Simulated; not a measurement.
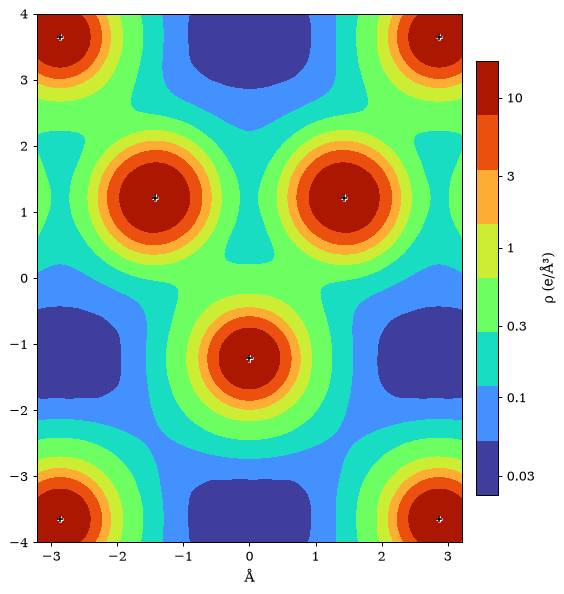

The valence electron density on a plane through atoms (crosses mark nuclei in the plane).

These are results of DFT PBE, scalar-relativistic, plane waves, PAW, not measurements.

Candidates:
A. AlGa₃N₄, a = 3.19 Å, b = 3.19 Å, c = 9.01 Å, α = 90.00°, β = 90.00°, γ = 90.00°. Space group P-4m2; a structure taken from a database or generated by program, which may or may not match a known phase.
B. TePd, a = 4.22 Å, b = 4.22 Å, c = 5.74 Å, α = 90.00°, β = 90.00°, γ = 120.00°. Space group P6₃/mmc; a structure taken from a database or generated by program, which may or may not match a known phase.
C. InGaAs₂, a = 4.71 Å, b = 4.71 Å, c = 5.79 Å, α = 90.00°, β = 90.00°, γ = 120.00°. Space group P6mm; a structure taken from a database or generated by program, which may or may not match a known phase.

Q: Which candidate gave the map?

A: Candidate B: TePd on the (110) plane of the conventional cell, which holds Te and Pd. Te–Pd (2.83 Å): ρ is about 0.33 e/Å³ halfway.

Wall-clock times: PBE single point (4 atoms), 71 s on one thread of Arm Neoverse V1; PBE cell relaxation (2 runs, 4 to 8 atoms), 76 s to 5 min each on one thread of Intel Xeon Platinum 8259CL (Skylake/Cascade Lake). Each time covers all that its run computed. The hosts were shared, so the times are rough. The program was a development build.
